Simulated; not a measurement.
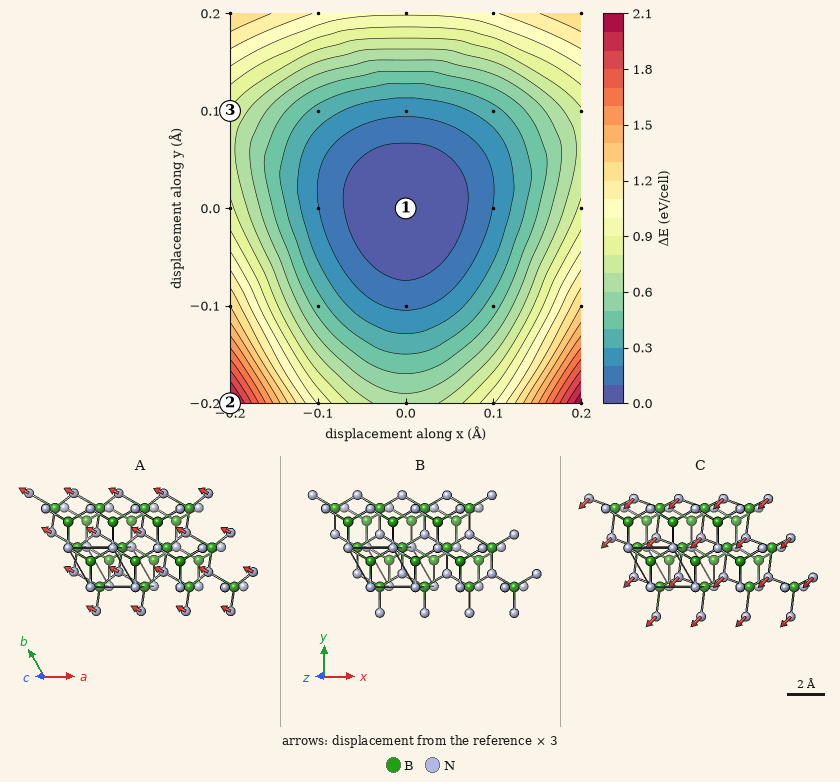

Crystalline BN (P-6m2): an N atom (one in each cell of 4 atoms) is moved over the plane of the Cartesian directions x and y, all else fixed. The map is interpolated between the computed points (dots). The frames are shuffled; each belongs to one numbered point. A ball-and-stick model of the cell of the calculation, repeated 3 × 2 × 1 with one cell outlined, seen nearly along the normal of the scanned plane. Red arrows: displacements from the reference.

Level of theory: DFT PBE+D3(BJ), scalar-relativistic, plane waves, PAW. Set-up: plane-wave cutoff 420 eV; k-point mesh 12 × 12 × 4; occupations gaussian; smearing width 0.05 eV; no spin polarisation. Energies (free energies at the smearing named) are counted from the cell as listed in its source, which wasn't relaxed.

Which frame belongs to which numbered point?

Answer. Point 1 is frame B, at (0.00, 0.00) and 0.00 eV/cell; 2 is frame C, at (−0.20, −0.20) and 2.09 eV/cell; 3 is frame A, at (−0.20, 0.10) and 0.79 eV/cell. In pairs of (displacement along x (Å); displacement along y (Å)): the lowest computed point lies at (0.00, 0.00) (0.00 eV/cell), the highest at (−0.20, −0.20), (0.20, −0.20) (2.09 eV/cell).  Over the ranges scanned the energy rises by about as much along both axes.

Time and hardware: 15 of the runs behind this (PBE+D3(BJ) single point; inputs of 4 atoms) took 1.2 to 5.7 s of wall time each (median 3.9 s), on one thread (processor not recorded). The program was a development build.
